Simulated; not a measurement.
## A series of single points on C

System: C (Fddd, 2 atoms in the cell).
Method: DFT LDA, scalar-relativistic, plane waves, PAW, PAW set soft_1, no spin polarisation.

The 8 runs differ only in the geometry, by a strain of the cell at fixed fractional positions. Against run 5, the strain is εxx = −0.56 η, εyy = −0.48 η and εzz = η. The structure derives from an entry of the Crystallography Open Database.

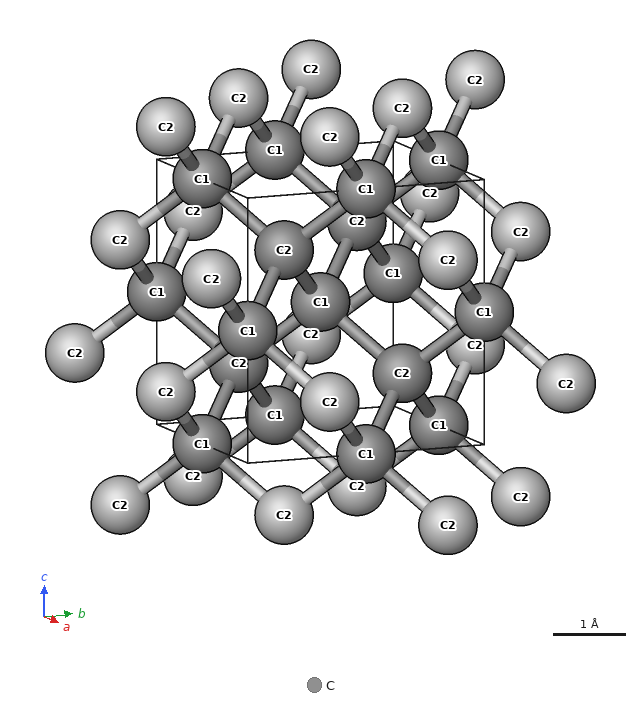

Figure 1. The structure of run 5 (ball-and-stick view of the cell 4 times as large as that of the calculation, set on its symmetry axes, seen slightly off an axis; neighbours outside the cell are drawn fainter; atoms are numbered from 1 in the order of the input).

## Input of run 5
```yaml
crystal:
  lattice:
    - [0.0, 1.8827523762, 1.7966710835]
    - [1.6178868602, 0.0, 1.7966710835]
    - [1.6178868602, 1.8827523762, 0.0]
  atoms:
    - { symbol: C, position: [0.5, 0.5, 0.5] }
    - { symbol: C, position: [0.75, 0.75, 0.75] }
basis:
  ecutwfc: 520.0
kpoints:
  mp_grid: { grid: [12, 12, 12] }
hamiltonian:
  xc: lda
  pseudopotentials: { kind: paw, paw: { folder: soft_1 } }
scf:
  occupations: { method: gaussian, width: 0.05 }
output:
  forces: true
  stress: true
  eigenvalues: true
```

Command:
```bash
dft run input.yaml --threads 1 --pin off --max-ram 2048MiB --backend cpu --events-out ev --progress --plain --runs-dir out
```

Lattice vectors (Å) and fractional positions of run 5:
```
   0.000000    1.882752    1.796671
   1.617887    0.000000    1.796671
   1.617887    1.882752    0.000000
C   0.500000  0.500000  0.500000
C   0.750000  0.750000  0.750000
```

Run 6 differs from it as follows:
```diff
-    - [0.0, 1.8827523762, 1.7966710835]
-    - [1.6178868602, 0.0, 1.7966710835]
-    - [1.6178868602, 1.8827523762, 0.0]
+    - [0.0, 1.8673018877, 1.8275720603]
+    - [1.6024363717, 0.0, 1.8275720603]
+    - [1.6024363717, 1.8673018877, 0.0]
```

## Results, with one run withheld

| run | strain parameter η (%) | free energy per atom, from the lowest run given (meV) | pressure (GPa) | gap on the mesh (eV) |
| --- | --- | --- | --- | --- |
| 1 | −8.5995 | 133.30 | 5.02 | 1.59 |
| 2 | −6.8796 | 78.38 | 4.14 | 2.26 |
| 3 | −5.1597 | 37.13 | 3.50 | 2.06 |
| 4 | −3.4398 | 10.02 | 3.10 | 1.72 |
| 5 | 0.0000 | 0.00 | 3.01 | 1.06 |
| 6 | 1.7199 | ? | ? | ? |
| 7 | 3.4398 | 51.76 | 3.93 | 0.41 |
| 8 | 5.1597 | 101.78 | 4.78 | 0.09 |

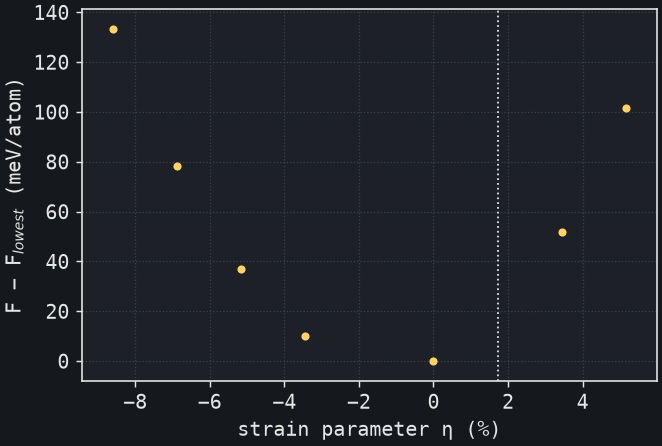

Figure 2. Free energy per atom of the runs given; the dotted line marks run 6.

What should run 6 give?

A cubic polynomial in the coordinate, fitted to the 7 runs given, misses them by at most 0.03 meV per atom. With x = η + 2.2113, it reads F = −0.41351 − 5.436 x + 2.5155 x² + 0.01401 x³ (meV per atom). At run 6 it gives 17.94 meV per atom, and the run itself gives 17.96. The fit has its minimum at η = −1.1404 %. The gap on the mesh lies between 0.09 eV (run 8) and 2.26 eV (run 2); run 6 has 0.73 eV. These are gaps of this functional on this mesh, which can miss the band edges; they aren't the measured gap.

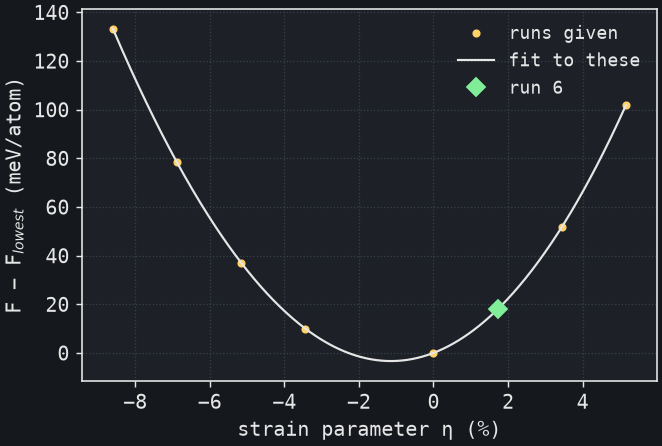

Figure 3. The fit and the withheld run.

## Output, shortened to warnings, some set-up lines, iterations and results (run 6)
```
Warning: [file] the record states the generating functional pbe (its physics header spells it `PBE`), which answers neither for hamiltonian.xc's functional nor for the lda family's — results may be inconsistent (PPs are generated against a specific XC)
Basis set: ecut = 520 eV, 305 PW (Γ)
Symmetry: 8 space group operations
k-points: 280 of 1728
Initial density: superposition of atomic densities (chi_scale 0.1, normalization cell)
[...]
SCF iter   1: F=—  HF=-486.291952 eV  |F-HF|=—  |Δ(HF+E_count)|=         —  Δρ=1.46e-1  dr2=1.64e0  ethr=3.10e-3  ⟨swp⟩=4.6  Hψ=14442  notcnv=0
SCF iter   2: F=—  HF=-485.687649 eV  |F-HF|=—  |Δ(HF+E_count)|=   6.04e-1  Δρ=6.04e-2  dr2=2.66e-1  ethr=3.10e-3  ⟨swp⟩=2.8  Hψ=6569  notcnv=0
SCF iter   3: F=—  HF=-485.585257 eV  |F-HF|=—  |Δ(HF+E_count)|=   1.02e-1  Δρ=3.83e-3  dr2=4.97e-4  ethr=3.10e-3  ⟨swp⟩=2.4  Hψ=4442  notcnv=0
SCF iter   4: F=—  HF=-485.585430 eV  |F-HF|=—  |Δ(HF+E_count)|=   1.73e-4  Δρ=1.54e-4  dr2=8.05e-7  ethr=6.21e-6  ⟨swp⟩=2.4  Hψ=3531  notcnv=0
SCF iter   5: F=—  HF=-485.585431 eV  |F-HF|=—  |Δ(HF+E_count)|=   1.32e-6  Δρ=1.89e-5  dr2=8.70e-9  ethr=1.01e-8  ⟨swp⟩=1.4  Hψ=2547  notcnv=0
SCF iter   6: F=-485.585431 eV  HF=-485.585431 eV  |F-HF|=2.33e-12  |Δ(HF+E_count)|=   4.92e-9  Δρ=5.27e-7  dr2=5.95e-12  ethr=1.09e-10  ⟨swp⟩=2.3  Hψ=8511  notcnv=0
SCF 1 converged in 6 iterations: F = -485.585431 eV  dr2 = 5.95e-12
SCF converged after 6 iterations
Free energy (F): -485.585431 eV
Harris-Foulkes:  -485.585431 eV  (|F-HF|=2.33e-12)
Internal energy: -485.585431 eV  (E = F + TS)
E sigma→0 (E₀):  -485.585431 eV
Fermi energy:    15.410789 eV
--- Per-component energies (eV) ---
  E_band       = 37.742969
  E_kinetic    = 181.749838
  E_local      = -106.933206  (includes V_loc(G=0)·N_el)
  E_nonlocal   = 48.158333
  E_hartree    = 24.947177
  E_xc         = -95.166865
  E_vxc        = -117.871421  (∫ρ·V_xc dr)
  E_paw        = -185.153282  (= ΣΔE_a)
  E_vpaw       = -17.254932  (= ΣTr[D̂ρ^β])
  E_aug_tail   = 0.000001  (compensation charges beyond the density's cutoff)
  E_ewald      = -353.313092
  E_core_change = 0.125665  (= ΣΔE_core)
  E_smearing   = -0.000000  (= −TS)
  E_closure    = 0.000000  (closes the sum)
  Σ components = -485.585431   (vs F -485.585431, Δ=0.00e0)
--- Forces (eV/Å), atoms counted from 1 ---
  atom   1  C     -0.00000000     0.00000000     0.00000000
  atom   2  C      0.00000000     0.00000000    -0.00000000
  max |Σ_I F_I| component: 0.00e0 eV/Å
--- Stress (GPa, compression-positive) ---
       81.266130       0.000000      -0.000000
        0.000000     -48.912051      -0.000000
       -0.000000      -0.000000     -22.326305
  P = ⅓ Tr σ = 3.3426 GPa (33.426 kbar)
```

The program warns: the PAW datasets were made with another functional.

Timing: 8 timed runs behind this (LDA single point; inputs of 2 atoms) needed 1.8 to 2.1 s of wall time each (median 1.9 s), on one thread of Arm Neoverse V2. The hosts were shared, so the times are rough. The program was a development build.
